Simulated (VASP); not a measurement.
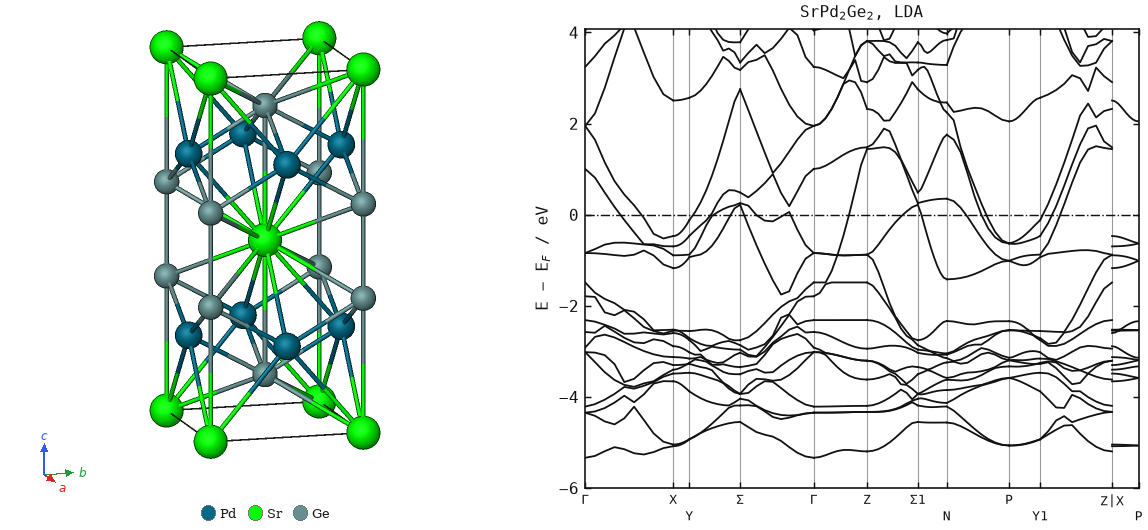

Band structure, beside the structure. Energies are counted from the Fermi level.

Calculation on SrPd₂Ge₂, space group I4/mmm, 5 atoms in the primitive cell; a = 4.402 Å, c = 10.282 Å (tetragonal axes).

Method: LDA, VASP PAW LDA potentials, release 64 (Pd, Sr_sv, Ge_d), no spin polarisation, no spin-orbit coupling, 9×9×9 k mesh, 520 eV cutoff, Fermi-Dirac smearing of 0.05 eV (VASP).

**Metal, semiconductor or insulator?**

A metal: bands cross the Fermi level along this path.

The cell is at −5 GPa in this functional. The cell is a database's computed one. Bands are joined in order of energy, so crossings between the computed points show as kinks or gaps. In reduced coordinates of the cell that was run, X is (0.5, −0.5, 0), Y is (0.5, −0.5, 0.092), Σ is (0.296, −0.296, 0.296), Z is (0.5, 0.5, −0.5), Σ1 is (0.704, 0.296, −0.296), N is (0.5, 0, 0), P is (0.75, −0.25, −0.25) and Y1 is (0.908, 0.092, −0.5).

Timing: the LDA band structure behind this (5 atoms in its input) took 7 min of wall time on one MPI rank of Intel Xeon 6975P-C (Granite Rapids). Launch command: `mpirun -np 1 vasp_std > vasp.out`. The host was shared, so the time is rough.
